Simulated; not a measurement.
# Two runs on ZrN

System: ZrN (Fm-3m, 2 atoms in the cell).
Method of run A: Kohn-Sham DFT of a periodic cell, PBEsol with D3(BJ), built-in PAW, no spin polarisation.

The structure derives from an entry of the Crystallography Open Database. Text and figures count atoms from 1; the logs count them from 0 in places.

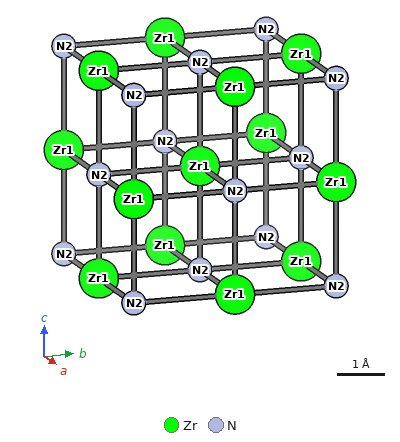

The structure (ball-and-stick view of the cell 4 times as large as that of the calculation, set on its symmetry axes, seen slightly off an axis; atoms are numbered from 1 in the order of the input). Near neighbours in the crystal (not all of them lie inside the picture): Zr has 6 N at 2.32 Å; N has 6 Zr at 2.32 Å.

Input, run A:
```yaml
crystal:
  lattice:
    - [0.0, 2.315232232, 2.315232232]
    - [2.315232232, 0.0, 2.315232232]
    - [2.315232232, 2.315232232, 0.0]
  atoms:
    - { symbol: Zr, position: [0.5, 0.5, 0.5] }
    - { symbol: "N", position: [0.0, 0.0, 0.0] }
hamiltonian:
  xc: pbesol
  pseudopotentials: { kind: paw }
  dispersion: d3bj
kpoints:
  mp_grid: { grid: [10, 10, 10] }
scf:
  occupations: { method: fermi_dirac, width: 0.05 }
output:
  forces: true
  stress: true
  eigenvalues: true
```

Command:
```bash
dft run input.yaml --threads 2 --pin off --max-ram 5120MiB --backend cpu --events-out ev --progress --plain --runs-dir out
```

Hardware: 2 threads of Arm Neoverse V2, 24 GiB of memory available, shared host.

Output, shortened to warnings, some set-up lines, iterations and results (run A):
```
Basis set: ecut = 420 eV, 531 PW (Γ), exchange–correlation on 48×48×48 points (8 copies of the dense FFT grid, shifted against one another)
Symmetry: 48 space group operations
k-points: 47 of 1000
Initial density: superposition of atomic densities (neutral atoms: chi_scale 0, normalization atom), corrected by the library's trained network
[...]
SCF iter   1: F=—  HF=-4511.744103 eV  |F-HF|=—  |Δ(HF+E_count)|=         —  Δρ=1.24e-2  dr2=3.97e-2  ethr=1.77e-3  ⟨swp⟩=5.0  Hψ=3008  notcnv=0
SCF iter   2: F=—  HF=-4511.737570 eV  |F-HF|=—  |Δ(HF+E_count)|=   6.53e-3  Δρ=6.89e-3  dr2=1.38e-2  ethr=2.34e-4  ⟨swp⟩=1.4  Hψ=1026  notcnv=0  defer=7
SCF iter   3: F=—  HF=-4511.734577 eV  |F-HF|=—  |Δ(HF+E_count)|=   2.99e-3  Δρ=6.84e-4  dr2=6.42e-5  ethr=8.09e-5  ⟨swp⟩=2.0  Hψ=909  notcnv=0  defer=7
SCF iter   4: F=—  HF=-4511.734555 eV  |F-HF|=—  |Δ(HF+E_count)|=   2.14e-5  Δρ=9.50e-5  dr2=2.12e-6  ethr=3.77e-7  ⟨swp⟩=2.1  Hψ=952  notcnv=0  defer=7
SCF iter   5: F=-4511.734555 eV  HF=-4511.734555 eV  |F-HF|=1.13e-8  |Δ(HF+E_count)|=   2.36e-7  Δρ=1.23e-5  dr2=2.32e-8  ethr=1.24e-8  ⟨swp⟩=2.6  Hψ=912  notcnv=0  defer=7
SCF iter   6: F=-4511.734555 eV  HF=-4511.734555 eV  |F-HF|=1.24e-10  |Δ(HF+E_count)|=   5.08e-9  Δρ=1.37e-6  dr2=2.56e-10  ethr=1.37e-10  ⟨swp⟩=2.5  Hψ=2106  notcnv=0
SCF 1 converged in 6 iterations: F = -4511.734555 eV  dr2 = 2.56e-10
SCF converged after 6 iterations
Free energy (F): -4511.734555 eV
Harris-Foulkes:  -4511.734555 eV  (|F-HF|=1.24e-10)
Internal energy: -4511.728154 eV  (E = F + TS)
E sigma→0 (E₀):  -4511.731355 eV
Entropy (-TS):   -0.006401 eV (-3.200 meV/atom)
Fermi energy:    17.003980 eV
--- Per-component energies (eV) ---
  E_band       = -36.688421
  E_kinetic    = 464.470233
  E_local      = -640.136681  (includes V_loc(G=0)·N_el)
  E_nonlocal   = 124.788817
  E_hartree    = 191.094987
  E_xc         = -221.676060
  E_vxc        = -268.630040  (∫ρ·V_xc dr)
  E_paw        = -3021.538047  (= ΣΔE_a)
  E_vpaw       = -99.371173  (= ΣTr[D̂ρ^β])
  E_aug_tail   = 0.000109  (compensation charges beyond the density's cutoff)
  E_ewald      = -1408.115515
  E_disp       = -0.809814  (pairwise vdW)
  E_core_change = 0.193819  (= ΣΔE_core)
  E_smearing   = -0.006401  (= −TS)
  E_closure    = -0.000000  (closes the sum)
  Σ components = -4511.734555   (vs F -4511.734555, Δ=0.00e0)
--- Forces (eV/Å), atoms counted from 1 ---
  atom   1  Zr     0.00000000     0.00000000     0.00000000
  atom   2  N     -0.00000000     0.00000000     0.00000000
  max |Σ_I F_I| component: 1.79e-29 eV/Å
--- Stress (GPa, compression-positive) ---
      -17.653851       0.000000      -0.000000
        0.000000     -17.653851      -0.000000
        0.000000      -0.000000     -17.653851
  P = ⅓ Tr σ = -17.6539 GPa (-176.539 kbar)
```

The input of run B differs as follows (lines with − go, lines with + come):
```diff
-  xc: pbesol
+  xc: lda
-  dispersion: d3bj
```

What does this change do to the results?

The total energies belong to different models, so their difference says nothing on which is more stable or more accurate. The pressure goes from −17.65 to −16.94 GPa. The functional changes from PBEsol to LDA. The number of SCF iterations is the same.

Output, shortened to warnings, some set-up lines, iterations and results (run B):
```
Basis set: ecut = 420 eV, 531 PW (Γ)
Symmetry: 48 space group operations
k-points: 47 of 1000
Initial density: superposition of atomic densities (neutral atoms: chi_scale 0, normalization atom), corrected by the library's trained network
[...]
SCF iter   1: F=—  HF=-4455.253361 eV  |F-HF|=—  |Δ(HF+E_count)|=         —  Δρ=9.40e-3  dr2=2.24e-2  ethr=1.77e-3  ⟨swp⟩=5.0  Hψ=3013  notcnv=0
SCF iter   2: F=—  HF=-4455.250287 eV  |F-HF|=—  |Δ(HF+E_count)|=   3.07e-3  Δρ=5.81e-3  dr2=9.51e-3  ethr=1.32e-4  ⟨swp⟩=1.2  Hψ=997  notcnv=0
SCF iter   3: F=—  HF=-4455.248325 eV  |F-HF|=—  |Δ(HF+E_count)|=   1.96e-3  Δρ=8.47e-4  dr2=9.21e-5  ethr=5.60e-5  ⟨swp⟩=2.1  Hψ=805  notcnv=0
SCF iter   4: F=—  HF=-4455.248289 eV  |F-HF|=—  |Δ(HF+E_count)|=   3.66e-5  Δρ=1.54e-4  dr2=2.97e-6  ethr=5.42e-7  ⟨swp⟩=2.0  Hψ=972  notcnv=0
SCF iter   5: F=—  HF=-4455.248288 eV  |F-HF|=—  |Δ(HF+E_count)|=   7.97e-7  Δρ=2.56e-5  dr2=1.55e-7  ethr=1.75e-8  ⟨swp⟩=1.7  Hψ=673  notcnv=0
SCF iter   6: F=-4455.248288 eV  HF=-4455.248288 eV  |F-HF|=1.38e-9  |Δ(HF+E_count)|=   5.92e-8  Δρ=3.56e-6  dr2=1.85e-9  ethr=5.88e-10  ⟨swp⟩=4.8  Hψ=2221  notcnv=0
SCF 1 converged in 6 iterations: F = -4455.248288 eV  dr2 = 1.85e-9
SCF converged after 6 iterations
Free energy (F): -4455.248288 eV
Harris-Foulkes:  -4455.248288 eV  (|F-HF|=1.38e-9)
Internal energy: -4455.241966 eV  (E = F + TS)
E sigma→0 (E₀):  -4455.245127 eV
Entropy (-TS):   -0.006322 eV (-3.161 meV/atom)
Fermi energy:    16.825273 eV
--- Per-component energies (eV) ---
  E_band       = -39.096076
  E_kinetic    = 464.895636
  E_local      = -644.914947  (includes V_loc(G=0)·N_el)
  E_nonlocal   = 128.553717
  E_hartree    = 191.712394
  E_xc         = -221.579665
  E_vxc        = -268.748931  (∫ρ·V_xc dr)
  E_paw        = -2966.244137  (= ΣΔE_a)
  E_vpaw       = -102.305433  (= ΣTr[D̂ρ^β])
  E_aug_tail   = 0.000107  (compensation charges beyond the density's cutoff)
  E_ewald      = -1408.115515
  E_core_change = 0.450445  (= ΣΔE_core)
  E_smearing   = -0.006322  (= −TS)
  E_closure    = 0.000000  (closes the sum)
  Σ components = -4455.248288   (vs F -4455.248288, Δ=0.00e0)
--- Forces (eV/Å), atoms counted from 1 ---
  atom   1  Zr     0.00000000     0.00000000    -0.00000000
  atom   2  N     -0.00000000     0.00000000    -0.00000000
  max |Σ_I F_I| component: 2.85e-29 eV/Å
--- Stress (GPa, compression-positive) ---
      -16.942524       0.000000      -0.000000
        0.000000     -16.942524       0.000000
       -0.000000       0.000000     -16.942524
  P = ⅓ Tr σ = -16.9425 GPa (-169.425 kbar)
```

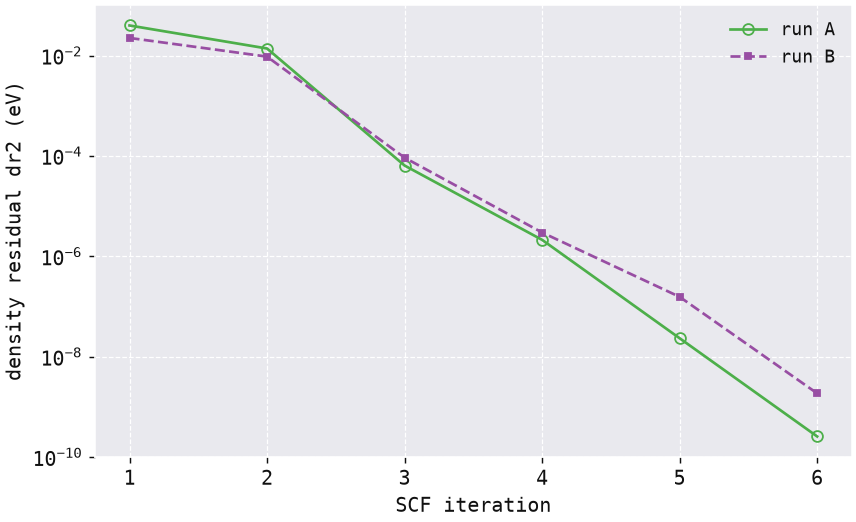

Convergence of the two runs: density residual dr2 against the SCF iteration. Run A takes 6 iterations in all, and run B takes 6.

The two runs side by side:

| quantity | run A | run B |
| --- | --- | --- |
| outcome | converged | converged |
| free energy per atom (eV) | −2255.8673 | −2227.6241 |
| energy per atom, smearing taken to zero (eV) | −2255.8657 | −2227.6226 |
| gap on the mesh (eV) | 0.00 | 0.00 |
| pressure (GPa) | −17.65 | −16.94 |
| largest force (eV/Å) | 0.000 | 0.000 |
| SCF iterations | 6 | 6 |
| irreducible k-points | 47 | 47 |
| plane waves at Γ | 531 | 531 |
| wall time (shared host) | 0.73 s | 0.55 s |

For both runs: The cell holds an odd number of electrons but the run has no spin polarisation. For run A: The cell is under a tension of 17.7 GPa at this level, so it is not at its volume of zero pressure. For run B: The cell is under a tension of 16.9 GPa at this level, so it is not at its volume of zero pressure.
